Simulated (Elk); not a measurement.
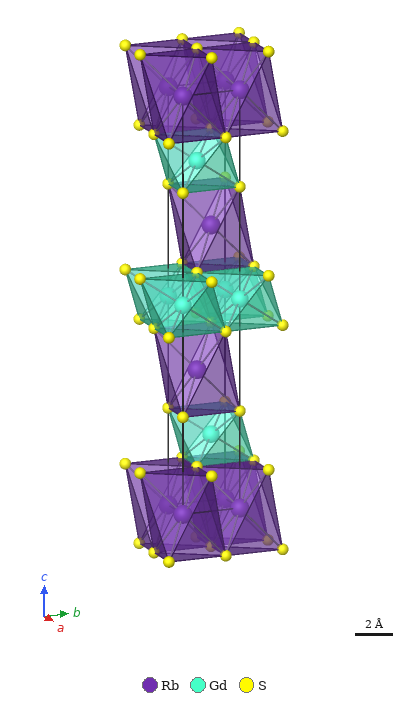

Fig. 1: The structure as given in the input (polyhedral view of the cell 3 times as large as that of the calculation, set on its symmetry axes, seen slightly off an axis; polyhedra are completed across the faces of the cell). An atom can appear more than once, as a periodic image.

Single-point calculation, with input and output: RbGdS2 (part 1 of 2)

The run: single-point calculation of RbGdS2 (R-3m, 4 atoms in the cell). Method and program: DFT, LDA (Perdew-Wang), all-electron APW+lo, Dirac cores, scalar-relativistic bands, spin-polarised (Elk 11.2.3 (patched build)).

The structure derives from an entry of the Crystallography Open Database. It belongs to a series of runs on one base structure; here: magnetic structure factors without spin-orbit coupling, Elk.

## The input (elk.in)
```
tasks
  0
  195
  196

xctype
  3

rgkmax
  7.5

gmaxvr
  14.0

lmaxapw
  9

lmaxo
  7

lmaxi
  2

nrmtscf
  1.5

nempty
  14

epspot
  1e-06

epsengy
  1e-05

maxscl
  160

lradstp
  4

swidth
  0.0036749

hmaxvr
  5.0

reducebf
  0.5

spinpol
  .true.

sppath
  './'

avec
  3.88338718611 2.24207463729 14.42490941791
  -3.88338718611 2.24207463729 14.42490941791
  0.00000000000 -4.48414927459 14.42490941791

atoms
  3
  'Rb.in'
  1
  0.000000000000 0.000000000000 0.000000000000   0.00000 0.00000 0.00000
  'Gd.in'
  1
  0.500000000000 0.500000000000 0.500000000000   0.00000 0.00000 -0.50000
  'S.in'
  2
  0.232000000000 0.232000000000 0.232000000000   0.00000 0.00000 0.00000
  0.768000000000 0.768000000000 0.768000000000   0.00000 0.00000 0.00000

ngridk
  7 7 7
```

Hardware: 2 threads of Arm Neoverse N1, 24 GiB of memory available, shared host.

Run as:
```bash
OMP_NUM_THREADS=2 elk
```

## Standard output
```
┌─────────────────────────────────┐
│ Elk code version 11.2.3 started │
└─────────────────────────────────┘

┌──────────────────┐
│ Current task : 0 │
└──────────────────┘

Warning(gndstate): core states of species 1 leak from the muffin-tin :   0.1284778462E-03

┌────────────────────┐
│ Current task : 195 │
└────────────────────┘

Info(sfacrho): density structure factors written to SFACRHO.OUT

 Energy window :   -1100000.000       1100000.000

┌────────────────────┐
│ Current task : 196 │
└────────────────────┘

Info(sfacmag): magnetic structure factors written to SFACMAG_j.OUT
 for magnetic components j =  1
 (this corresponds to the z-component of the magnetisation)

 Energy window :   -1100000.000       1100000.000

┌──────────────────┐
│ Elk code stopped │
└──────────────────┘
```

## INFO.OUT (set-up, first and last loops)
```
┌─────────────────────────┐
│ Elk code version 11.2.3 │
└─────────────────────────┘

All units are atomic (Hartree, Bohr, etc.)

┌─────────────────────────────────────────────────┐
│ Ground-state run starting from atomic densities │
└─────────────────────────────────────────────────┘

Lattice vectors :
   3.883387186       2.242074637       14.42490942
  -3.883387186       2.242074637       14.42490942
   0.000000000      -4.484149275       14.42490942

Reciprocal lattice vectors :
  0.8089825977      0.4670663205      0.1451929466
 -0.8089825977      0.4670663205      0.1451929466
  0.1291278615E-16 -0.9341326411      0.1451929466

Unit cell volume      :    753.5726089
Brillouin zone volume :   0.3291656444

Muffin-tin inner radius fraction :   0.1000000000E-01

Nuclei treated as point charges

Species : 1 (Rb)
 parameters loaded from : Rb.in
 name : rubidium
 nuclear charge    :   -37.00000000
 electronic charge :    37.00000000
 atomic mass :    155798.2686
 muffin-tin radius :    2.540000000
 number of radial points in muffin-tin :    897
 inner part over the whole radius :   0.9587723110E-02
 number on inner part of muffin-tin    :    641
 approximate nuclear radius :   0.7999050501E-04
 number of mesh points to nuclear radius :    326
 atomic positions (lattice), magnetic fields (Cartesian) :
  1 :   0.00000000  0.00000000  0.00000000    0.00000000  0.00000000  0.00000000

Species : 2 (Gd)
 parameters loaded from : Gd.in
 name : gadolinium
 nuclear charge    :   -64.00000000
 electronic charge :    64.00000000
 atomic mass :    286649.2145
 muffin-tin radius :    2.730000000
 number of radial points in muffin-tin :   1049
 inner part over the whole radius :   0.9770232675E-02
 number on inner part of muffin-tin    :    757
 approximate nuclear radius :   0.9600684756E-04
 number of mesh points to nuclear radius :    402
 atomic positions (lattice), magnetic fields (Cartesian) :
  1 :   0.50000000  0.50000000  0.50000000    0.00000000  0.00000000 -0.50000000

Species : 3 (S)
 parameters loaded from : S.in
 name : sulphur
 nuclear charge    :   -16.00000000
 electronic charge :    16.00000000
 atomic mass :    58450.91931
 muffin-tin radius :    2.150000000
 number of radial points in muffin-tin :    597
 inner part over the whole radius :   0.9752664980E-02
 number on inner part of muffin-tin    :    421
 approximate nuclear radius :   0.6195814986E-04
 number of mesh points to nuclear radius :    200
 atomic positions (lattice), magnetic fields (Cartesian) :
  1 :   0.23200000  0.23200000  0.23200000    0.00000000  0.00000000  0.00000000
  2 :  -0.23200000 -0.23200000 -0.23200000    0.00000000  0.00000000  0.00000000

Total number of atoms per unit cell :    4
Total muffin-tin volume :    237.1283811
 ratio of muffin-tin to unit cell volume :   0.3146722403

Spin treatment :
 spin-polarised
 global magnetic field (Cartesian) :    0.000000000       0.000000000       0.000000000
 collinear magnetisation in z-direction

Number of Bravais lattice symmetries :   12
Number of crystal symmetries         :   12
Crystal has inversion symmetry
Real symmetric eigensolver will be used

k-point grid :      7     7     7
k-point offset :    0.000000000       0.000000000       0.000000000
k-point set is reduced with full crystal symmetry group
Total number of k-points :       44

Muffin-tin radius times maximum |G+k| :    7.500000000
 using average radius
Maximum |G+k| for APW functions       :    3.134796238
Maximum (1/2)|G+k|²                   :    4.913473728
Maximum |G| for potential and density :    14.00000000
Constant for pseudocharge density :   10
 order of it for each species :   17  17  17
 order of it for pair densities of each species (exact exchange by exxq0 0: 18) :   13  14   9
Radial integration step length :    4

G-vector grid sizes :     70    70    70
Number of G-vectors :    34937

Maximum angular momentum used for
 APW functions            :    9
 outer part of muffin-tin :    7
 inner part of muffin-tin :    2

Total nuclear charge    :   -133.0000000
Total core charge       :    94.00000000
Total valence charge    :    39.00000000
Total excess charge     :    0.000000000
Total electronic charge :    133.0000000

Effective Wigner radius, rₛ :    1.105931644

Number of empty states         :     56
Total number of valence states :    152
Total number of core states    :     94

Third-order local-orbitals added for an l without core states : T
Total number of local-orbitals :     77

Exchange-correlation functional :      3     0     0
 Perdew-Wang/Ceperley-Alder, Phys. Rev. B 45, 13244 (1992)
 gradient requirement :    0
 local density approximation (LDA)

Smearing type :    3
 Fermi-Dirac
Smearing width :   0.3674900000E-02
Effective electronic temperature (K) :    1160.441639

Mixing type :    3
 Broyden mixing, J. Phys. A: Math. Gen. 17, L317 (1984)

Kohn-Sham potential initialised from atomic data

┌──────────────────────────────┐
│ Self-consistent loop started │
└──────────────────────────────┘

┌─────────────────┐
│ Loop number : 1 │
└─────────────────┘

Energies :
 Fermi                       :     0.17439047484067E-01
 sum of occupied eigenvalues :     -9149.9689300291
 electron kinetic            :      16149.170492276
 core electron kinetic       :      15870.640812909
 Coulomb                     :     -30808.184939310
 Coulomb potential           :     -24771.054168201
 nuclear-nuclear             :     -1250.4243128902
 electron-nuclear            :     -34363.806676453
 Hartree                     :      4806.0460500328
 Madelung                    :     -18422.657855210
 xc potential                :     -527.52035033144
 xc effective B-field        :    -0.63790529071227
 external B-field            :      0.0000000000000
 exchange                    :     -376.84855622278
 correlation                 :     -12.229810148917
 electron entropic           :    -0.29491038788546E-05
 total energy                :     -15048.092816354
 (external B-field energy excluded from total)

Charges :
 core                        :    94.00000000
 valence                     :    39.00000000
 interstitial                :    6.710294660
 muffin-tins (core leakage)
  species : 1 (Rb)
   atom 1                    :    35.24478803     (  0.1316211475E-03)
  species : 2 (Gd)
   atom 1                    :    61.68013598     (  0.1533995732E-04)
  species : 3 (S)
   atom 1                    :    14.68239066     (  0.9867870765E-04)
   atom 2                    :    14.68239066     (  0.9867870765E-04)
 total in muffin-tins        :    126.2897053
 total calculated charge     :    132.9985730
 total charge                :    133.0000000
 error                       :   0.1427012339E-02

Moments :
 interstitial                :   0.7272906248E-01
 muffin-tins
  species : 1 (Rb)
   atom 1                    :   0.1174010156E-03
  species : 2 (Gd)
   atom 1                    :    6.935024518
  species : 3 (S)
   atom 1                    :  -0.3969155149E-02
   atom 2                    :  -0.3969155149E-02
 total in muffin-tins        :    6.927203608
 total moment                :    6.999932671

┌─────────────────┐
│ Loop number : 2 │
└─────────────────┘

Energies :
 Fermi                       :     0.18726694645592E-01
 sum of occupied eigenvalues :     -9149.8533289322
 electron kinetic            :      16147.206433556
 core electron kinetic       :      15869.166470204
 Coulomb                     :     -30808.212986112
 Coulomb potential           :     -24770.977491720
 nuclear-nuclear             :     -1250.4243128902
 electron-nuclear            :     -34363.939088470
 Hartree                     :      4806.1504152479
 Madelung                    :     -18422.724240252
 xc potential                :     -525.54189813805
 xc effective B-field        :    -0.63771135519895
 external B-field            :      0.0000000000000
 exchange                    :     -376.84740260908
 correlation                 :     -12.229696950255
 electron entropic           :    -0.32781083859405E-05
 total energy                :     -15050.083655393
 (external B-field energy excluded from total)

Charges :
 core                        :    94.00000000
 valence                     :    39.00000000
 interstitial                :    6.717441852
 muffin-tins (core leakage)
  species : 1 (Rb)
   atom 1                    :    35.24620016     (  0.1315484982E-03)
  species : 2 (Gd)
   atom 1                    :    61.68473795     (  0.1533412847E-04)
  species : 3 (S)
   atom 1                    :    14.67581002     (  0.9875045247E-04)
   atom 2                    :    14.67581002     (  0.9875045247E-04)
 total in muffin-tins        :    126.2825581
 total calculated charge     :    132.9985742
 total charge                :    133.0000000
 error                       :   0.1425810757E-02

Moments :
 interstitial                :   0.7311373727E-01
 muffin-tins
  species : 1 (Rb)
   atom 1                    :   0.1304283982E-03
  species : 2 (Gd)
   atom 1                    :    6.934136326
  species : 3 (S)
   atom 1                    :  -0.3727746186E-02
   atom 2                    :  -0.3727746186E-02
 total in muffin-tins        :    6.926811262
 total moment                :    6.999924999

RMS change in Kohn-Sham potential (target) :   0.4465930613     (  0.1000000000E-05)
Absolute change in total energy (target)   :    1.990839039     (  0.1000000000E-04)

[... loops left out ...]

┌──────────────────┐
│ Loop number : 18 │
└──────────────────┘

Energies :
 Fermi                       :     0.15055325547717
 sum of occupied eigenvalues :     -9136.0260266244
 electron kinetic            :      16150.099058062
 core electron kinetic       :      15871.572857808
 Coulomb                     :     -30808.385402861
 Coulomb potential           :     -24770.455659140
 nuclear-nuclear             :     -1250.4243128902
 electron-nuclear            :     -34364.819018131
 Hartree                     :      4806.8579281602
 Madelung                    :     -18423.157573291
 xc potential                :     -515.03840865799
 xc effective B-field        :    -0.63101608597897
 external B-field            :      0.0000000000000
 exchange                    :     -376.71273345097
 correlation                 :     -12.222088343157
 electron entropic           :    -0.29230041482268E-04
 total energy                :     -15047.221195823
 (external B-field energy excluded from total)
```

Cost: the Elk run behind this (4 atoms in its input) needed 4.5 min of wall time on 2 threads of Arm Neoverse N1. The machine was shared with other jobs.
